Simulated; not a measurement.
System: CuSe2.

Input file:

```
crystal:
  lattice:
    - [5.0913286361, 0.0, 0.0]
    - [0.0, 6.2756106632, 0.0]
    - [0.0, 0.0, 3.7939780195]
  atoms:
    - { symbol: Se, position: [0.6835, 0.1151, 0.5] }
    - { symbol: Se, position: [0.3165, 0.8849, 0.5] }
    - { symbol: Se, position: [0.1835, 0.3849, 0.0] }
    - { symbol: Se, position: [0.8165, 0.6151, 0.0] }
    - { symbol: Cu, position: [0.5, 0.5, 0.5] }
    - { symbol: Cu, position: [0.0, 0.0, 0.0] }
hamiltonian:
  xc: pbe
  pseudopotentials: { kind: paw }
kpoints:
  mp_grid: { grid: [6, 5, 7] }
scf:
  occupations: { method: fermi_dirac, width: 0.05 }
output:
  forces: true
  stress: true
  eigenvalues: true
  write_density: true
  write_potential: true
  elf: true
  volumetric_format: npy
```

Launched as:

```sh
dft run input.yaml --threads 2 --pin off --max-ram 5120MiB --backend cpu --events-out ev --progress --plain --runs-dir out
```

Below, planes, directions and counts refer to the conventional cell (a = 5.09 Å, b = 6.28 Å, c = 3.79 Å, α = 90.00°, β = 90.00°, γ = 90.00°).

Space group Pnnm.

These are results of an electronic-structure code, Kohn-Sham DFT of a periodic cell, PBE, built-in PAW, not measurements.

What can the converged valence pseudo-density and electron localisation function tell about the bonding?

Answer. Se–Se (2.36 Å): ρ is about 0.66 e/Å³ halfway; the ELF peaks at about 0.70 between the atoms.
Cu–Se (2.59 Å): ρ at the midpoint is about 0.35 e/Å³; the ELF is about 0.50 at the midpoint.

Metal or insulator at this level of theory?

Answer. It has no gap at the Fermi level in this calculation; for some compounds with open d or f shells that is a failure of the functional, or of the magnetic order tried, and not a property.

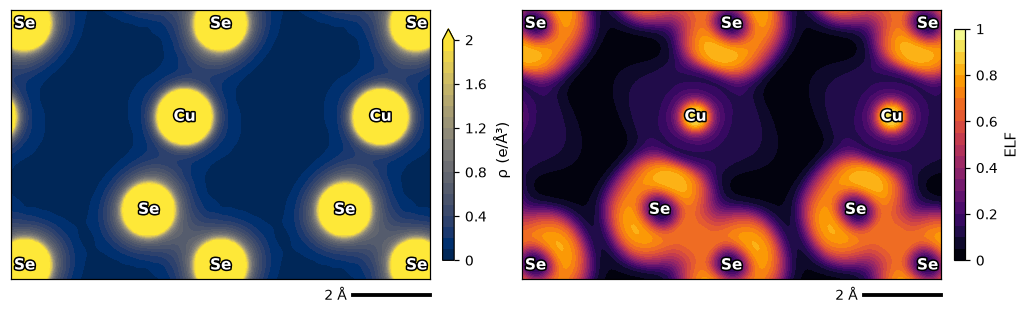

Computed valence pseudo-density and electron localisation function on the (001) plane of the conventional cell, in this order. 

In a PAW calculation such maps are meaningful between the atoms, not at the nuclei.

The PBE single point behind this (6 atoms in its input) took 16 s on 2 threads of Arm Neoverse V1, with a peak memory of 0.57 GiB. The host was shared, so the time is rough. The program was a development build.
